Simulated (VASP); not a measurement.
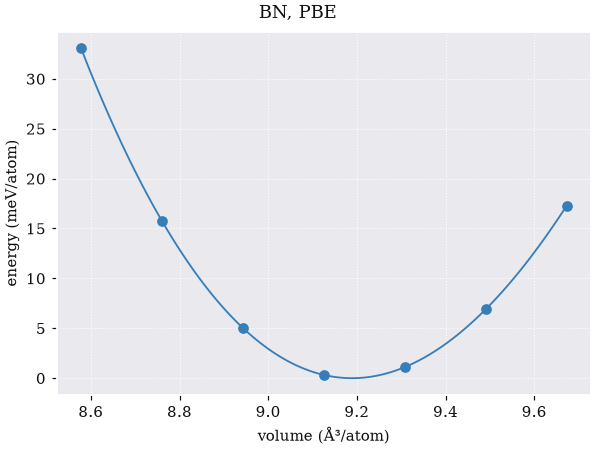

The picture above shows the energy against volume for BN, space group P-6m2 (No. 187).

Cell as given: a = 2.510 Å, b = 2.510 Å, c = 6.690 Å, α = 90.00°, β = 90.00°, γ = 120.00°; 4 atoms.

Computed with VASP 6.6.1: plane-wave DFT, no spin polarisation; energies at scaled volumes of the given cell, shape and fractions fixed, counted from the fit's minimum, third-order Birch-Murnaghan fit. Level: PBE.

k mesh 12×12×4; occupations Fermi–Dirac; smearing width 0.05 eV; potentials VASP PAW PBE potentials, recommended; wave cutoff 520 eV.

> What equilibrium volume and bulk modulus follow from the curve?

A third-order Birch–Murnaghan fit gives V0 = 9.19 Å³/atom, B0 = 235 GPa and B′ = 3.6.

Caveats: the atomic fractions, and in a volume scan the shape, are frozen while scaling, which makes layered, chain and framework solids too stiff.

Time and hardware: 8 timed runs behind this (inputs of 4 atoms) took 23 s to 3.4 min of wall time each (median 30 s), on one MPI rank of Intel Xeon Platinum 8559C (Emerald Rapids). The hosts were shared with other jobs.
